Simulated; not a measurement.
The structure in question:

```
CELL_PARAMETERS angstrom
6.53058 0.00000 0.00000
0.00000 6.53058 0.00000
0.00000 0.00000 6.53058
ATOMIC_POSITIONS crystal
Bi 0.00000 0.00000 0.00000
Te 0.50000 0.00000 0.00000
Bi 0.00000 0.50000 0.50000
Te 0.50000 0.50000 0.50000
Bi 0.50000 0.00000 0.50000
Te 0.00000 0.00000 0.50000
Bi 0.50000 0.50000 0.00000
Te 0.00000 0.50000 0.00000
```

Question: What would you see if this were drawn?

Answer: Composition: BiTe. It is face-centred cubic, space group Fm-3m (No. 225). The structure is of the kind named rock salt (NaCl type). Cell content: 4 Bi, 4 Te, that is 4 formula units. Each Bi atom is coordinated by six Te in an octahedral arrangement at 3.27 Å. Around each Te lie six Bi in an octahedral arrangement at 3.27 Å. The bonds build a three-dimensional framework.

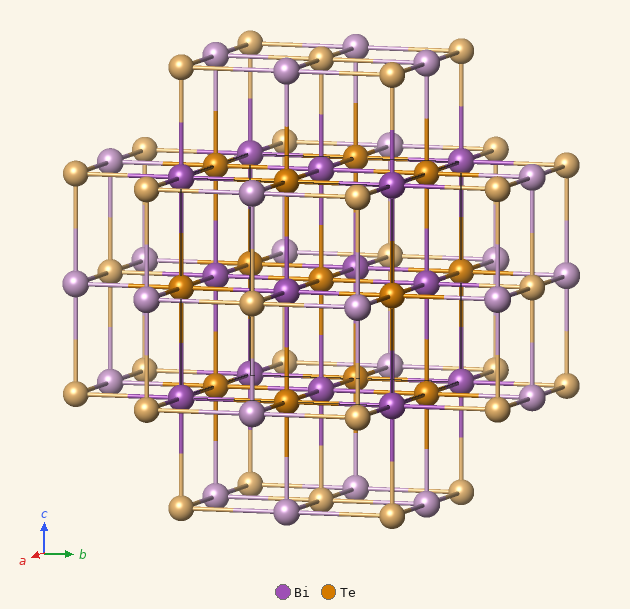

Ball-and-stick representation of a periodic structure, projected slightly off an axis. The frame is the conventional unit cell; atoms at its boundary are shown with their periodic copies. The first bonded neighbours in the surrounding cells are also shown, in fainter colours. Colours: bismuth purple, tellurium orange.

Its origin is a structure based on an entry of the Crystallography Open Database. The cell was then strained or its atoms displaced on purpose. It was run through an electronic-structure code as a DFT input.

Cost: a run of the r2SCAN single point behind this (2 atoms in its input) needed 43 s (wall time) on one thread of AMD EPYC 7571, with a peak memory of 0.66 GiB. Command: `dft run input.yaml --threads 1 --pin off --max-ram 2560MiB --backend cpu --events-out ev --progress --plain --runs-dir out`. The host was shared, and the program was a development build.
